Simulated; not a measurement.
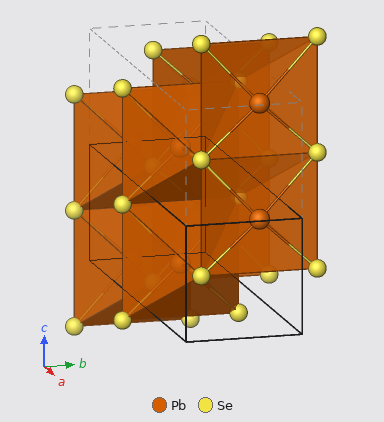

Polyhedral model, viewed slightly off an axis. Shown are 1×1×2 repeats of the conventional unit cell, one of them outlined in solid lines. A few atoms beyond the faces are included.

The lattice constants are a = 13.220 Å, b = 4.456 Å, c = 4.415 Å, α = 90.00°, β = 90.00°, γ = 90.00°.

The bonds drawn are Pb–Se up to 3.46 Å (cut-off distances).

The composition is PbSe.

Q: Space group?

A: Pnma (No. 62), with Pb on 4c and Se on 4c.

Q: How many neighbours does Pb have, and of what kind?

A: Each Pb has five Se in a distorted square pyramidal arrangement at about 2.9 to 3.3 Å.

Q: Describe the connectivity.

A: The contacts within bonding distance build PbSe layers parallel to (100).

Q: Which coordination polyhedra are shown, and how do they join?

A: The polyhedra are PbSe5 square pyramids; they share corners and edges.

The structure comes from a structure listed in the Materials Project. Earlier steps of the study may have refined or changed the cell and positions. It was run through an electronic-structure code as a DFT input.

The run behind this (8 atoms in its input) needed 3.4 min (wall time) on one thread of Arm Neoverse V1, with a peak memory of 1.4 GiB. Command: `dft run input.yaml --threads 1 --pin off --max-ram 3072MiB --backend cpu --events-out ev --progress --plain --runs-dir out`. The host was shared, so the time is rough. The program was a development build.
